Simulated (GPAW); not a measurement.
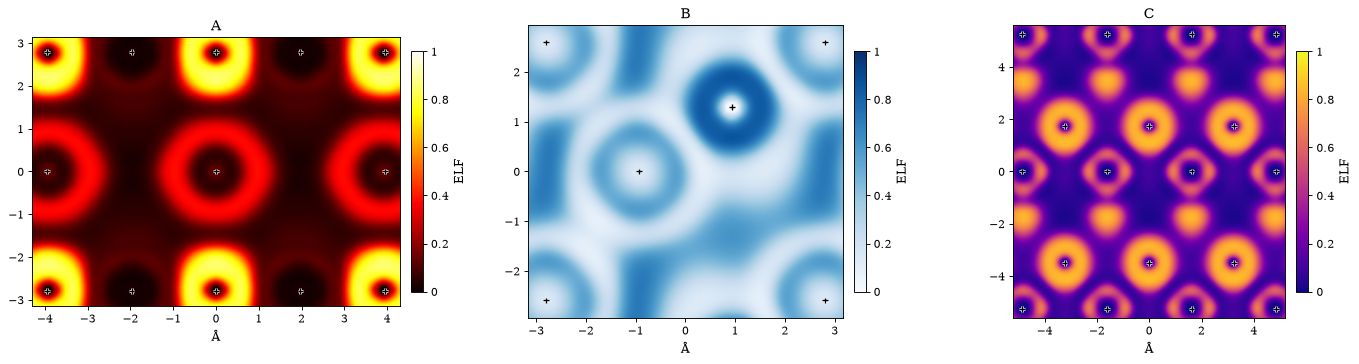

The ELF of 3 systems, each on a plane through atoms (crosses mark nuclei in the plane).

Method: Kohn-Sham DFT of a periodic cell, PBEsol, PAW data sets made by gpaw-setup for the functional (GPAW).

System 1: FePbO$_{3}$, the (11̄0) plane of the conventional cell. Space group Pm-3m; a structure from a database of computed crystals, not necessarily the ambient phase; computed pressure about −12 GPa in this cell; spin-polarised.

```
Pb Fe O
1.0
     3.94754    0.00000    0.00000
     0.00000    3.94754    0.00000
     0.00000    0.00000    3.94754
Pb Fe O
1 1 3
Cartesian
  0.0000 0.0000 0.0000
  1.9738 1.9738 1.9738
  0.0000 1.9738 1.9738
  1.9738 0.0000 1.9738
  1.9738 1.9738 0.0000
```

System 2: TiO, the (110) plane of the conventional cell. Space group P-6m2; computed pressure about −40 GPa in this cell.

```
Ti O
1.0
     3.03100    0.00000    0.00000
    -1.51550    2.62492    0.00000
     0.00000    0.00000    3.23770
Ti O
1 1
Cartesian
  1.5155 0.8750 0.0000
  0.0000 0.0000 1.6188
```

System 3: Zr$_{3}$O, the (100) plane of the conventional cell. Space group P6₃22; not relaxed (largest force 0.6 eV/Å); computed pressure about −4 GPa in this cell.

```cif
data_structure
_symmetry_space_group_name_H-M 'P 1'
_symmetry_Int_Tables_number 1
_cell_length_a 5.6172
_cell_length_b 5.6172
_cell_length_c 5.1850
_cell_angle_alpha 90.000
_cell_angle_beta 90.000
_cell_angle_gamma 120.000
_cell_volume 141.68
loop_
_atom_site_label
_atom_site_type_symbol
_atom_site_fract_x
_atom_site_fract_y
_atom_site_fract_z
_atom_site_occupancy
Zr1 Zr 0.00000 0.66670 0.50000 1
Zr2 Zr 0.66670 0.66670 0.00000 1
Zr3 Zr 0.66670 0.00000 0.50000 1
Zr4 Zr 0.00000 0.33330 0.00000 1
Zr5 Zr 0.33330 0.33330 0.50000 1
Zr6 Zr 0.33330 0.00000 0.00000 1
O1 O 0.66667 0.33333 0.75000 1
O2 O 0.33333 0.66667 0.25000 1
```

Which map belongs to which system?

Answer. Panel A is system 1, FePbO$_{3}$: the plane holds Pb, Fe and O. Fe–O (1.97 Å): the ELF peaks at about 0.85 in the valence shell of O, 0.6 Å from its nucleus, and is about 0.20 at the midpoint (no localised pair shows between them). Panel B is system 3, Zr$_{3}$O: the plane holds Zr and O. Zr–O (2.28 Å): the ELF peaks at about 0.85 in the valence shell of O, 0.6 Å from its nucleus, and drops to about 0.15 between the two atoms: no shared electron pair shows on this line. Panel C is system 2, TiO: the plane holds Ti and O. Ti–O (2.38 Å): the ELF is about 0.10 at the midpoint; no shared electron pair shows on this line.

Cost: 3 timed runs behind this (PBEsol single point; inputs of 2 to 8 atoms) took 32 s to 5.7 min of wall time each, on one thread of various Arm Neoverse and Intel Xeon processors. The hosts were shared with other jobs, which can slow a run.
